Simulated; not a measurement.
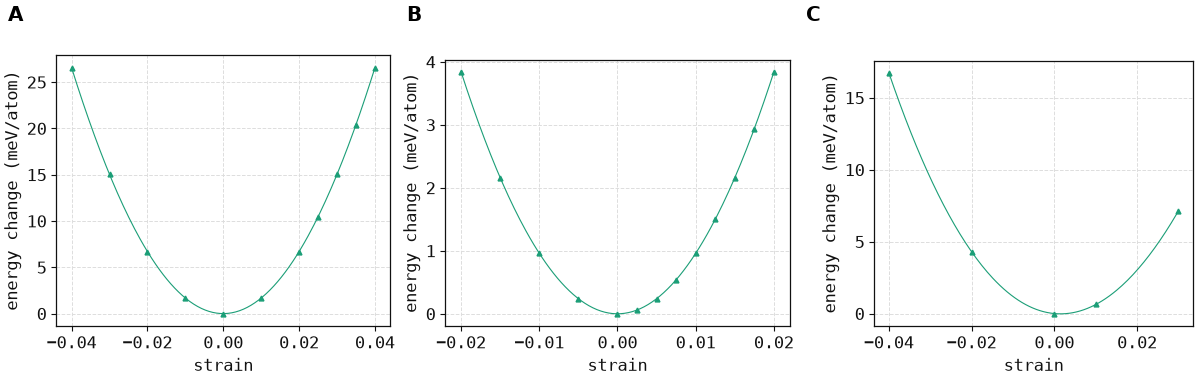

Each panel shows the energy change against strain for one of these solids: Al₂Cu, I4/mcm (No. 140), 14.4 Å³/atom, strain pattern [0, 1, 0, 0, 0, 0]; GaAs, F-43m (No. 216), 22.6 Å³/atom, strain pattern [1, -1, 0, 0, 0, 0]; ScAl₃, Pm-3m (No. 221), 17.0 Å³/atom, strain pattern [1, -1, 0, 0, 0, 0].

Calculation: homogeneous strain of a crystal along one Voigt pattern with engineering shear, fractional coordinates fixed, by plane-wave density functional theory with PAW datasets, free energies less that of the undisturbed cell, pressure positive in compression; scalar-relativistic. Level: r2SCAN, no spin polarisation.

Which panel belongs to which solid?

A is ScAl₃ (energy change from 0.00 meV/atom to 26.55 meV/atom); B is GaAs (energy change from 0.00 meV/atom to 3.84 meV/atom); C is Al₂Cu (energy change from 0.00 meV/atom to 16.72 meV/atom).

For GaAs, limits of the calculation: reference crystal is not relaxed.

Time and hardware: 21 of the runs behind this (r2SCAN single point; inputs of 2 to 6 atoms) took 21 s to 3.7 min of wall time each (median 68 s), on one thread of AMD EPYC (Zen 3) or Intel Xeon at 2.5 GHz (Skylake/Cascade Lake). The hosts were shared with other jobs. The program was a development build.
